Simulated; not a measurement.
```yaml
crystal:
  lattice:
    - [3.91701, 0.00000, 0.00000]
    - [0.00000, 3.91701, 0.00000]
    - [0.00000, 0.00000, 3.91701]
  atoms:
    - { symbol: La, position: [0.50000, 0.50000, 0.50000] }
    - { symbol: Mg, position: [0.00000, 0.00000, 0.00000] }
```

Space group Pm-3m; computed without spin polarisation.

Level of theory: DFT PBEsol, scalar-relativistic, plane waves, PAW.

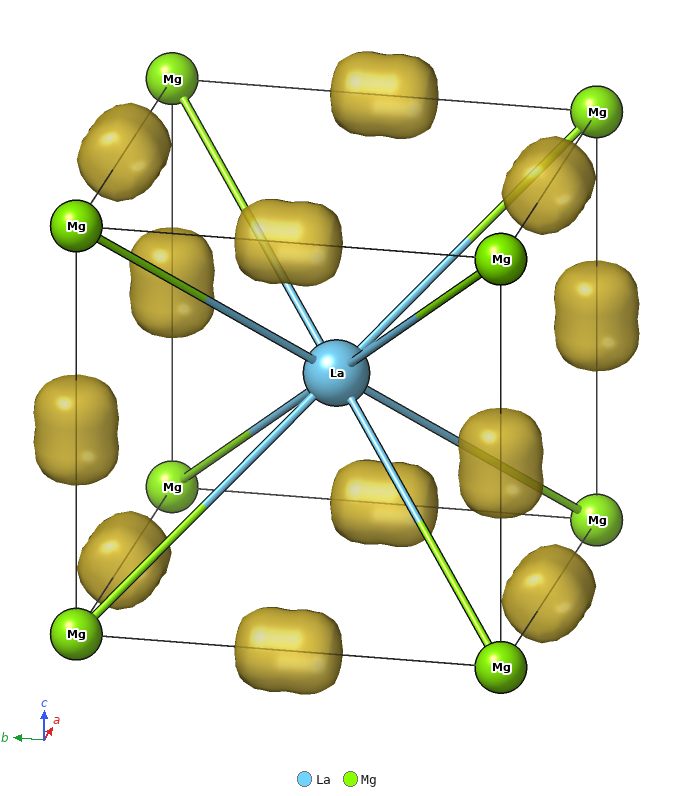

LaMg. Isosurface of the ELF at 0.7 (yellow), seen at an oblique angle. Core shells and regions of very low density are left out. Sticks mark near contacts.

Core electrons are frozen (PAW), and the valence fields are smoothed inside the atomic spheres.

Q: Identify the bonds, lone pairs and shells in this picture.

A: The ELF exceeds this value in three pockets between the atoms, centred on no nucleus (multi-centre or interstitial), counted in one cell of 2 atoms. Regions shared between cells count once. Along the contacts the grid gives the following. La–Mg (3.39 Å): the ELF is about 0.15 at the midpoint: no localised pair shows between them.

Q: Does the calculation give a band gap?

A: It has no gap at the Fermi level at this level of theory.

Time and hardware: a run of the PBEsol cell relaxation behind this (2 atoms in its input) needed 13 s of wall time on one thread of Arm Neoverse V2. Command: `dft run input.yaml --threads 1 --pin off --max-ram 2560MiB --backend cpu --events-out ev --progress --plain --runs-dir out`. The host was shared with other jobs. The program was a development build.
